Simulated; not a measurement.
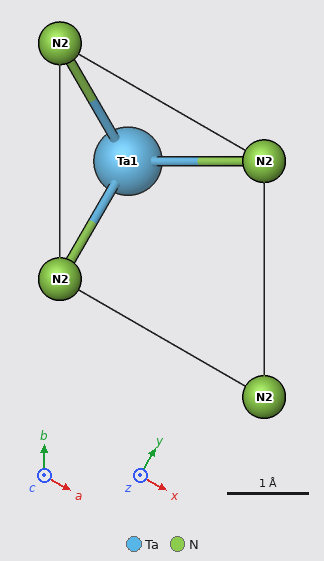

Solid TaN (P-6m2): the cell is strained along x alone, with the atoms kept at their fractional coordinates. x, y and z are the Cartesian axes of the input. The picture shows the reference cell. Style: ball-and-stick. Shown: the cell of the calculation, along the c axis.

The calculation used an electronic-structure code, DFT PBEsol, scalar-relativistic, plane waves, PAW. (plane-wave cutoff 420 eV; k-point mesh 24 × 24 × 20; occupations gaussian; smearing width 0.15 eV; no spin polarisation). Energies (free energies at the smearing named) are counted from the relaxed crystal.

Input file:
```yaml
crystal:
  lattice:
    - [2.9239890447, 0.0, 0.0]
    - [-1.4619945224, 2.5322487931, 0.0]
    - [0.0, 0.0, 2.8707276427]
  atoms:
    - { symbol: Ta, position: [0.3333333333, 0.6666666667, 0.5] }
    - { symbol: "N", position: [0.0, 0.0, 0.0] }
basis:
  ecutwfc: 420
kpoints:
  mp_grid: { grid: [24, 24, 20] }
hamiltonian:
  xc: pbesol
scf:
  occupations: { method: gaussian, width: 0.15 }
output:
  forces: true
  stress: true
  eigenvalues: true
```

Run as
```bash
dft run input.yaml --threads 1 --pin off --max-ram 2560MiB --backend cpu --events-out ev --progress --plain --runs-dir out
```

> Give the energy at each point (the strain: −0.0200, −0.0150, −0.0100, −0.0050, 0.0000, 0.0050, 0.0100, 0.0150, 0.0175, 0.0200).

| strain | ΔE (meV/atom) |
| --- | --- |
| −0.0200 | 9.4 |
| −0.0150 | 5.2 |
| −0.0100 | 2.3 |
| −0.0050 | 0.6 |
| 0.0000 | 0.0 |
| 0.0050 | 0.6 |
| 0.0100 | 2.2 |
| 0.0150 | 4.8 |
| 0.0175 | 6.6 |
| 0.0200 | 8.5 |

Of the computed points the lowest is at the strain 0.00, 0.0 meV/atom. The curvature at zero strain, (1/V) d²E/dε², is about 670 GPa; it is C₁₁ with clamped ions. The distortion takes the space group from P-6m2 to Amm2. At the strain −0.02 the cell of the drawing goes a 2.924 → 2.866 Å, b 2.924 → 2.909 Å, γ 120.0° → 119.5°.

Time and hardware: 10 of the runs behind this (PBEsol single point; inputs of 2 atoms) needed 7.2 to 28 s of wall time each (median 27 s), on one thread of Intel Xeon 6975P-C (Granite Rapids). The hosts were shared, and the program was a development build.
